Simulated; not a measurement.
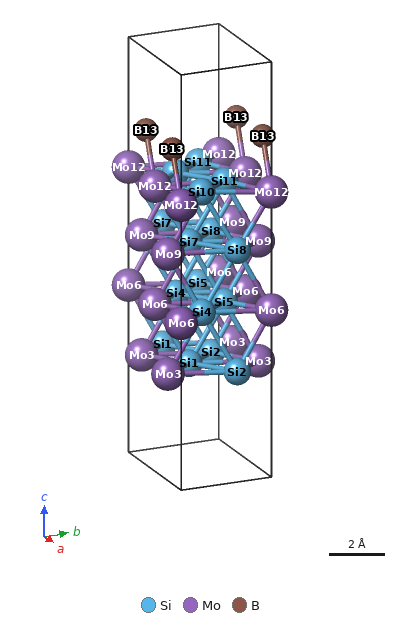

Fig. 1: The structure as given in the input (ball-and-stick view of the 2 × 1 repeat of the cell, with the vacuum cut short, seen slightly off an axis; atoms are numbered from 1 in the order of the input). An atom can appear more than once, as a periodic image.

# Geometry relaxation of Mo4Si8B (part 1 of 3)

System: Mo4Si8B (slab, 13 atoms in the cell).
Method: DFT PBEsol, scalar-relativistic, plane waves, PAW, no spin polarisation.

The structure derives from an entry of the Crystallography Open Database. The input holds or restrains some coordinates. It belongs to a series of runs on one base structure; here: B put at a hollow Si-Mo-Si site. Figures and captions count atoms from 1; the log counts them from 0 in places.

### The input
```yaml
crystal:
  lattice:
    - [4.5114405016, 0.0, 0.0]
    - [-2.2557202508, 3.9106920069, 0.0]
    - [0.0, 0.0, 25.7671607523]
  atoms:
    - { symbol: Si, position: [0.1649403353, 0.3298806706, 0.329877245] }
    - { symbol: Si, position: [0.8350596647, 0.6701193294, 0.329877245] }
    - { symbol: Mo, position: [0.5, 0.0, 0.329877245] }
    - { symbol: Si, position: [0.6649403353, 0.3298806706, 0.4174196899] }
    - { symbol: Si, position: [0.3350596647, 0.6701193294, 0.4174196899] }
    - { symbol: Mo, position: [0.0, 0.0, 0.4174196899] }
    - { symbol: Si, position: [0.1647593328, 0.3295186656, 0.5058003902] }
    - { symbol: Si, position: [0.8352406672, 0.6704813344, 0.5058003902] }
    - { symbol: Mo, position: [0.5, 0.0, 0.5039821494] }
    - { symbol: Si, position: [0.6626284247, 0.3252568493, 0.5924683851] }
    - { symbol: Si, position: [0.3373715753, 0.6747431507, 0.5924683851] }
    - { symbol: Mo, position: [0.0, 0.0, 0.588736513] }
    - { symbol: B, position: [0.6666666667, 0.0, 0.6607723794] }
basis:
  ecutwfc: 420
kpoints:
  mp_grid: { grid: [9, 9, 1] }
hamiltonian:
  xc: pbesol
scf:
  occupations: { method: gaussian, width: 0.1 }
output:
  forces: true
  eigenvalues: true
  write_density: true
  write_potential: true
  elf: true
  volumetric_format: npy
relax:
  adjacent_minimum: "off"
  f_tol: 0.03
  max_steps: 70
  constraints: [{ sites: [0, 1, 2, 3, 4, 5] }]
efield:
  axis: 3
  dipole_correction: true
  ramp_width: 0.04
```

Run as:
```bash
dft run input.yaml --threads 1 --pin off --max-ram 2560MiB --backend cpu --events-out ev --progress --plain --runs-dir out
```

### The program's output
```
Engine: dft, x86_64-unknown-linux-gnu
Pseudopotentials: kind: paw
Pseudopotential: Si, paw, valence charge 4, recommended cutoff 420 eV (normal), Si.paw
Pseudopotential: Mo, paw, valence charge 14, recommended cutoff 420 eV (normal), Mo.paw
Pseudopotential: B, paw, valence charge 3, recommended cutoff 420 eV (normal), B.paw
Functional definition: PBEsol
  exchange = pbesol_x
  correlation = pbesol_c
Crystal: 13 atoms, lattice volume = 454.606 Å³
Basis set: ecut = 420 eV, 8881 PW (Γ), exchange–correlation on 64×64×360 points (8 copies of the dense FFT grid, shifted against one another)
Bands: 59, of which v1, the nominal top of the filled ones, is band 46 counted from 1 (45 counted from 0)
Symmetry: 2 space group operations
Space group: Cm (ITA 8), of the structure as read, at distance tolerance 7.7e-5 Å
k-points: 25 of 81 (time reversal used)
Non-local potential: Si, projectors of the file, l = 0: 2, l = 1: 2, l = 2: 2
Non-local potential: Mo, projectors of the file, l = 0: 3, l = 1: 2, l = 2: 2, l = 3: 1
Non-local potential: B, projectors of the file, l = 0: 2, l = 1: 2, l = 2: 1
PAW form: soft (Blöchl's): semilocal exchange-correlation on the pseudo side does not see the compensation charge
PAW frozen core: Si, regenerated for the run's functional, and the local potential with it (the file was generated under x = pbe(κ = 0.804, μ = 0.2195149727645171), c = pbe(β = 0.06672455060314922))
PAW frozen core: Mo, regenerated for the run's functional, and the local potential with it (the file was generated under x = pbe(κ = 0.804, μ = 0.2195149727645171), c = pbe(β = 0.06672455060314922))
PAW frozen core: B, regenerated for the run's functional, and the local potential with it (the file was generated under x = pbe(κ = 0.804, μ = 0.2195149727645171), c = pbe(β = 0.06672455060314922))
PAW one-centre angular grid: Si, 110 points (default); XC on 64 Gauss nodes
PAW one-centre angular grid: Mo, 590 points (default); XC on 64 Gauss nodes
PAW one-centre angular grid: B, 110 points (default); XC on 64 Gauss nodes
Initial density: superposition of atomic densities (neutral atoms: chi_scale 0, normalization atom), corrected by the library's trained network
Initial wavefunctions: pseudopotential atomic-orbital guess
Functional: x = pbesol(κ = 0.804, μ = 0.12345679012345678), c = pbesol(β = 0.046)
SCF iter   1: F=—  HF=-24713.882949 eV  |F-HF|=—  |Δ(HF+E_count)|=         —  Δρ=8.91e-3  dr2=3.40e0  ethr=1.77e-3  p=-0.170 e·Å  D=-6.77e-2 V/Å  ΔV_dip=1.74 eV  dr2_dipole=2.78e-1  V_vac-E_F(+/−)=5.92/4.17 eV  ⟨swp⟩=12.6  Hψ=9390  notcnv=0
efield: sawtooth ramp at fractional position 0.9753 (placed from the atoms, in the widest stretch of the axis that holds none; the zero of the levels goes with the place), width 0.0400; the density the first Hamiltonian is built on has a dipole p = -0.170 e·Å; the dipole correction subtracts the counter field D = -6.77e-2 V/Å, which shifts the + side's vacuum level by +1.74 eV against the − side's; the planar-averaged density in the ramp window peaks in size at 2.2e-5 e/Å³
preconditioner: auto → LDOS  [metal: Δε(μ)=0.024 eV  Ē_g=6.675 eV  σ=0.100 eV  W_gap=0.14  n_scr=82 (ndim 8)  ℏωp=13.4 eV  f_vac=0.543  D(μ)=8.89/eV (n_scr^D=68)  β→1.0]
SCF iter   2: F=—  HF=-24713.678206 eV  |F-HF|=—  |Δ(HF+E_count)|=   2.05e-1  Δρ=4.11e-3  dr2=3.80e-1  ethr=1.77e-3  p=-0.145 e·Å  D=-5.78e-2 V/Å  ΔV_dip=1.49 eV  dr2_dipole=1.28e-1  V_vac-E_F(+/−)=5.76/4.27 eV  ⟨swp⟩=2.5  Hψ=1939  notcnv=0  defer=104
SCF iter   3: F=—  HF=-24713.675943 eV  |F-HF|=—  |Δ(HF+E_count)|=   2.26e-3  Δρ=2.21e-3  dr2=9.79e-2  ethr=4.17e-4  p=-0.144 e·Å  D=-5.72e-2 V/Å  ΔV_dip=1.47 eV  dr2_dipole=1.57e-2  V_vac-E_F(+/−)=5.69/4.22 eV  ⟨swp⟩=2.4  Hψ=1877  notcnv=0  defer=111
SCF iter   4: F=—  HF=-24713.669673 eV  |F-HF|=—  |Δ(HF+E_count)|=   6.27e-3  Δρ=8.10e-4  dr2=9.10e-3  ethr=1.08e-4  p=-0.144 e·Å  D=-5.75e-2 V/Å  ΔV_dip=1.48 eV  dr2_dipole=1.30e-3  V_vac-E_F(+/−)=5.67/4.19 eV  ⟨swp⟩=2.3  Hψ=1918  notcnv=0  defer=111
SCF iter   5: F=—  HF=-24713.669185 eV  |F-HF|=—  |Δ(HF+E_count)|=   4.88e-4  Δρ=2.45e-4  dr2=1.13e-3  ethr=1.00e-5  p=-0.146 e·Å  D=-5.81e-2 V/Å  ΔV_dip=1.50 eV  dr2_dipole=3.05e-4  V_vac-E_F(+/−)=5.67/4.17 eV  ⟨swp⟩=2.3  Hψ=2097  notcnv=0  defer=111
SCF iter   6: F=—  HF=-24713.669180 eV  |F-HF|=—  |Δ(HF+E_count)|=   5.14e-6  Δρ=7.87e-5  dr2=7.10e-5  ethr=1.24e-6  p=-0.147 e·Å  D=-5.86e-2 V/Å  ΔV_dip=1.51 eV  dr2_dipole=2.67e-9  V_vac-E_F(+/−)=5.67/4.16 eV  ⟨swp⟩=2.2  Hψ=2005  notcnv=0  defer=111
SCF iter   7: F=-24713.669178 eV  HF=-24713.669185 eV  |F-HF|=7.44e-6  |Δ(HF+E_count)|=   5.76e-6  Δρ=3.32e-5  dr2=1.19e-5  ethr=2.47e-8  p=-0.148 e·Å  D=-5.88e-2 V/Å  ΔV_dip=1.51 eV  dr2_dipole=1.36e-6  V_vac-E_F(+/−)=5.67/4.16 eV  ⟨swp⟩=29.6  Hψ=19262  notcnv=0
SCF 1 converged in 7 iterations: F = -24713.669178 eV  dr2 = 1.19e-5
  greatest PAW one-centre occupation: 0.999 electrons in one spin orbital (limit 2), on the Mo atom at site 11 (counted from 0), in its partial waves of l = 0
relax step   1: F+E_penalty+E_count = -24713.66917796 eV  Δ(F+E_penalty+E_count) = +0.000e0 eV  max|allowed force component| = 2.743e0 eV/Å  Δτ_max = 0.0000 Å  (7 SCF iters, dr2 threshold 2.25e-5 eV, accepted)
Initial density: handed on by an earlier stage of this run
Initial wavefunctions: those handed on with the density
iter 1 solved again at ethr=1.03e-3 eV; its pass at ethr=3.10e-3 eV (dr2=9.33e-1 eV) is discarded
SCF iter   1: F=—  HF=-24714.366348 eV  |F-HF|=—  |Δ(HF+E_count)|=         —  Δρ=6.72e-3  dr2=9.62e-1  ethr=1.03e-3  p=-0.148 e·Å  D=-5.88e-2 V/Å  ΔV_dip=1.51 eV  dr2_dipole=1.49e-1  V_vac-E_F(+/−)=5.68/4.16 eV  ⟨swp⟩=1.8  Hψ=5026  notcnv=0  defer=128
efield: sawtooth ramp at fractional position 0.9753 (handed on by an earlier solve), width 0.0400; the density the first Hamiltonian is built on has a dipole p = -0.148 e·Å; the dipole correction subtracts the counter field D = -5.88e-2 V/Å, which shifts the + side's vacuum level by +1.51 eV against the − side's; the planar-averaged density in the ramp window peaks in size at 7.1e-7 e/Å³
preconditioner: auto → LDOS  [metal: Δε(μ)=0.015 eV  Ē_g=6.675 eV  σ=0.100 eV  W_gap=0.09  n_scr=82 (ndim 8)  ℏωp=13.4 eV  f_vac=0.547  D(μ)=8.56/eV (n_scr^D=56)  β→1.0]
SCF iter   2: F=—  HF=-24714.313821 eV  |F-HF|=—  |Δ(HF+E_count)|=   5.25e-2  Δρ=4.86e-3  dr2=2.73e-1  ethr=1.03e-3  p=-0.136 e·Å  D=-5.43e-2 V/Å  ΔV_dip=1.40 eV  dr2_dipole=1.36e-2  V_vac-E_F(+/−)=5.54/4.14 eV  ⟨swp⟩=3.2  Hψ=2883  notcnv=0  defer=128
SCF iter   3: F=—  HF=-24714.265213 eV  |F-HF|=—  |Δ(HF+E_count)|=   4.86e-2  Δρ=1.41e-3  dr2=4.19e-2  ethr=3.00e-4  p=-0.136 e·Å  D=-5.40e-2 V/Å  ΔV_dip=1.39 eV  dr2_dipole=6.84e-3  V_vac-E_F(+/−)=5.55/4.16 eV  ⟨swp⟩=2.0  Hψ=2460  notcnv=0  defer=128
SCF iter   4: F=—  HF=-24714.260588 eV  |F-HF|=—  |Δ(HF+E_count)|=   4.62e-3  Δρ=5.58e-4  dr2=7.65e-3  ethr=4.60e-5  p=-0.132 e·Å  D=-5.25e-2 V/Å  ΔV_dip=1.35 eV  dr2_dipole=1.71e-3  V_vac-E_F(+/−)=5.52/4.17 eV  ⟨swp⟩=2.0  Hψ=2147  notcnv=0  defer=131
SCF iter   5: F=—  HF=-24714.260240 eV  |F-HF|=—  |Δ(HF+E_count)|=   3.48e-4  Δρ=2.69e-4  dr2=1.22e-3  ethr=8.40e-6  p=-0.129 e·Å  D=-5.13e-2 V/Å  ΔV_dip=1.32 eV  dr2_dipole=1.96e-4  V_vac-E_F(+/−)=5.49/4.17 eV  ⟨swp⟩=2.3  Hψ=1899  notcnv=0  defer=131
SCF iter   6: F=—  HF=-24714.260188 eV  |F-HF|=—  |Δ(HF+E_count)|=   5.18e-5  Δρ=1.31e-4  dr2=1.77e-4  ethr=1.34e-6  p=-0.127 e·Å  D=-5.04e-2 V/Å  ΔV_dip=1.30 eV  dr2_dipole=1.05e-5  V_vac-E_F(+/−)=5.48/4.18 eV  ⟨swp⟩=2.2  Hψ=1903  notcnv=0  defer=131
SCF iter   7: F=-24714.260179 eV  HF=-24714.260188 eV  |F-HF|=8.85e-6  |Δ(HF+E_count)|=   2.13e-7  Δρ=4.55e-5  dr2=1.96e-5  ethr=1.10e-7  p=-0.125 e·Å  D=-4.99e-2 V/Å  ΔV_dip=1.29 eV  dr2_dipole=1.52e-7  V_vac-E_F(+/−)=5.47/4.18 eV  ⟨swp⟩=28.2  Hψ=18466  notcnv=0
SCF 2 converged in 7 iterations: F = -24714.260179 eV  dr2 = 1.96e-5
relax step   2: F+E_penalty+E_count = -24714.26017912 eV  Δ(F+E_penalty+E_count) = -5.910e-1 eV  max|allowed force component| = 1.781e0 eV/Å  Δτ_max = 0.1948 Å  (7 SCF iters, dr2 threshold 1.00e-4 eV, accepted)
iter 1 solved again at ethr=1.86e-3 eV; its pass at ethr=3.10e-3 eV (dr2=1.69e0 eV) is discarded
SCF iter   1: F=—  HF=-24714.613447 eV  |F-HF|=—  |Δ(HF+E_count)|=         —  Δρ=6.63e-3  dr2=1.69e0  ethr=1.86e-3  p=-0.125 e·Å  D=-4.99e-2 V/Å  ΔV_dip=1.29 eV  dr2_dipole=6.07e-1  V_vac-E_F(+/−)=5.52/4.23 eV  ⟨swp⟩=1.3  Hψ=4894  notcnv=0  defer=131
efield: sawtooth ramp at fractional position 0.9753 (handed on by an earlier solve), width 0.0400; the density the first Hamiltonian is built on has a dipole p = -0.125 e·Å; the dipole correction subtracts the counter field D = -4.99e-2 V/Å, which shifts the + side's vacuum level by +1.29 eV against the − side's; the planar-averaged density in the ramp window peaks in size at 7.4e-7 e/Å³
preconditioner: auto → LDOS  [metal: Δε(μ)=0.010 eV  Ē_g=6.740 eV  σ=0.100 eV  W_gap=0.06  n_scr=82 (ndim 8)  ℏωp=13.4 eV  f_vac=0.552  D(μ)=7.41/eV (n_scr^D=44)  β→1.0]
SCF iter   2: F=—  HF=-24714.563483 eV  |F-HF|=—  |Δ(HF+E_count)|=   5.00e-2  Δρ=5.44e-3  dr2=7.34e-1  ethr=1.86e-3  p=-0.113 e·Å  D=-4.51e-2 V/Å  ΔV_dip=1.16 eV  dr2_dipole=2.42e-1  V_vac-E_F(+/−)=5.32/4.16 eV  ⟨swp⟩=3.0  Hψ=2322  notcnv=0  defer=131
SCF iter   3: F=—  HF=-24714.502658 eV  |F-HF|=—  |Δ(HF+E_count)|=   6.08e-2  Δρ=1.09e-3  dr2=3.10e-2  ethr=8.07e-4  p=-0.111 e·Å  D=-4.43e-2 V/Å  ΔV_dip=1.14 eV  dr2_dipole=6.29e-3  V_vac-E_F(+/−)=5.33/4.19 eV  ⟨swp⟩=2.1  Hψ=2384  notcnv=0  defer=129
SCF iter   4: F=—  HF=-24714.500917 eV  |F-HF|=—  |Δ(HF+E_count)|=   1.74e-3  Δρ=4.99e-4  dr2=4.84e-3  ethr=3.41e-5  p=-0.106 e·Å  D=-4.20e-2 V/Å  ΔV_dip=1.08 eV  dr2_dipole=1.96e-5  V_vac-E_F(+/−)=5.27/4.19 eV  ⟨swp⟩=2.0  Hψ=2101  notcnv=0  defer=129
SCF iter   5: F=—  HF=-24714.500685 eV  |F-HF|=—  |Δ(HF+E_count)|=   2.32e-4  Δρ=2.41e-4  dr2=1.35e-3  ethr=5.32e-6  p=-0.101 e·Å  D=-4.02e-2 V/Å  ΔV_dip=1.04 eV  dr2_dipole=3.71e-4  V_vac-E_F(+/−)=5.22/4.18 eV  ⟨swp⟩=1.8  Hψ=1585  notcnv=0  defer=129
SCF iter   6: F=—  HF=-24714.500641 eV  |F-HF|=—  |Δ(HF+E_count)|=   4.43e-5  Δρ=9.99e-5  dr2=2.57e-4  ethr=1.49e-6  p=-0.099 e·Å  D=-3.94e-2 V/Å  ΔV_dip=1.01 eV  dr2_dipole=9.03e-5  V_vac-E_F(+/−)=5.20/4.18 eV  ⟨swp⟩=2.1  Hψ=1701  notcnv=0  defer=129
SCF iter   7: F=-24714.500624 eV  HF=-24714.500634 eV  |F-HF|=1.02e-5  |Δ(HF+E_count)|=   6.78e-6  Δρ=3.75e-5  dr2=1.38e-5  ethr=1.10e-7  p=-0.098 e·Å  D=-3.91e-2 V/Å  ΔV_dip=1.01 eV  dr2_dipole=1.26e-6  V_vac-E_F(+/−)=5.19/4.18 eV  ⟨swp⟩=27.7  Hψ=18409  notcnv=0
SCF 3 converged in 7 iterations: F = -24714.500624 eV  dr2 = 1.38e-5
relax step   3: F+E_penalty+E_count = -24714.50062360 eV  Δ(F+E_penalty+E_count) = -2.404e-1 eV  max|allowed force component| = 6.861e-1 eV/Å  Δτ_max = 0.1949 Å  (7 SCF iters, dr2 threshold 1.00e-4 eV, accepted)
iter 1 solved again at ethr=6.40e-4 eV; its pass at ethr=3.10e-3 eV (dr2=5.82e-1 eV) is discarded
SCF iter   1: F=—  HF=-24714.659164 eV  |F-HF|=—  |Δ(HF+E_count)|=         —  Δρ=5.26e-3  dr2=5.73e-1  ethr=6.40e-4  p=-0.098 e·Å  D=-3.91e-2 V/Å  ΔV_dip=1.01 eV  dr2_dipole=2.41e-1  V_vac-E_F(+/−)=5.15/4.14 eV  ⟨swp⟩=2.0  Hψ=5119  notcnv=0  defer=123
efield: sawtooth ramp at fractional position 0.9753 (handed on by an earlier solve), width 0.0400; the density the first Hamiltonian is built on has a dipole p = -0.098 e·Å; the dipole correction subtracts the counter field D = -3.91e-2 V/Å, which shifts the + side's vacuum level by +1.01 eV against the − side's; the planar-averaged density in the ramp window peaks in size at 2.1e-7 e/Å³
preconditioner: auto → LDOS  [metal: Δε(μ)=0.003 eV  Ē_g=6.778 eV  σ=0.100 eV  W_gap=0.02  n_scr=82 (ndim 8)  ℏωp=13.4 eV  f_vac=0.557  D(μ)=6.12/eV (n_scr^D=12)  β→1.0]
SCF iter   2: F=—  HF=-24714.625268 eV  |F-HF|=—  |Δ(HF+E_count)|=   3.39e-2  Δρ=3.38e-3  dr2=3.37e-1  ethr=6.30e-4  p=-0.069 e·Å  D=-2.74e-2 V/Å  ΔV_dip=0.70 eV  dr2_dipole=1.41e-1  V_vac-E_F(+/−)=4.90/4.20 eV  ⟨swp⟩=2.5  Hψ=2311  notcnv=0  defer=123
SCF iter   3: F=—  HF=-24714.608102 eV  |F-HF|=—  |Δ(HF+E_count)|=   1.72e-2  Δρ=6.98e-4  dr2=8.89e-3  ethr=3.70e-4  p=-0.082 e·Å  D=-3.28e-2 V/Å  ΔV_dip=0.85 eV  dr2_dipole=3.89e-3  V_vac-E_F(+/−)=5.01/4.16 eV  ⟨swp⟩=1.7  Hψ=1582  notcnv=0  defer=120
SCF iter   4: F=—  HF=-24714.608950 eV  |F-HF|=—  |Δ(HF+E_count)|=   8.48e-4  Δρ=3.00e-4  dr2=1.24e-3  ethr=9.77e-6  p=-0.081 e·Å  D=-3.21e-2 V/Å  ΔV_dip=0.83 eV  dr2_dipole=1.83e-4  V_vac-E_F(+/−)=4.99/4.17 eV  ⟨swp⟩=2.1  Hψ=2157  notcnv=0  defer=120
SCF iter   5: F=—  HF=-24714.608828 eV  |F-HF|=—  |Δ(HF+E_count)|=   1.22e-4  Δρ=1.20e-4  dr2=1.83e-4  ethr=1.37e-6  p=-0.080 e·Å  D=-3.18e-2 V/Å  ΔV_dip=0.82 eV  dr2_dipole=4.15e-6  V_vac-E_F(+/−)=4.98/4.17 eV  ⟨swp⟩=2.7  Hψ=2509  notcnv=0  defer=120
SCF iter   6: F=-24714.608728 eV  HF=-24714.608809 eV  |F-HF|=8.15e-5  |Δ(HF+E_count)|=   1.92e-5  Δρ=4.68e-5  dr2=6.62e-5  ethr=7.68e-8  p=-0.080 e·Å  D=-3.18e-2 V/Å  ΔV_dip=0.82 eV  dr2_dipole=2.21e-5  V_vac-E_F(+/−)=4.98/4.16 eV  ⟨swp⟩=26.6  Hψ=18622  notcnv=0
SCF 4 converged in 6 iterations: F = -24714.608728 eV  dr2 = 6.62e-5
relax step   4: F+E_penalty+E_count = -24714.60872770 eV  Δ(F+E_penalty+E_count) = -1.081e-1 eV  max|allowed force component| = 5.649e-1 eV/Å  Δτ_max = 0.1347 Å  (6 SCF iters, dr2 threshold 6.99e-5 eV, accepted)
iter 1 solved again at ethr=9.29e-4 eV; its pass at ethr=3.10e-3 eV (dr2=8.45e-1 eV) is discarded
```

The PBEsol relaxation behind this (13 atoms in its input) took 9.5 min of wall time on one thread of Intel Xeon Platinum 8375C (Ice Lake), with a peak memory of 0.93 GiB. The host was shared with other jobs. The program was a development build.
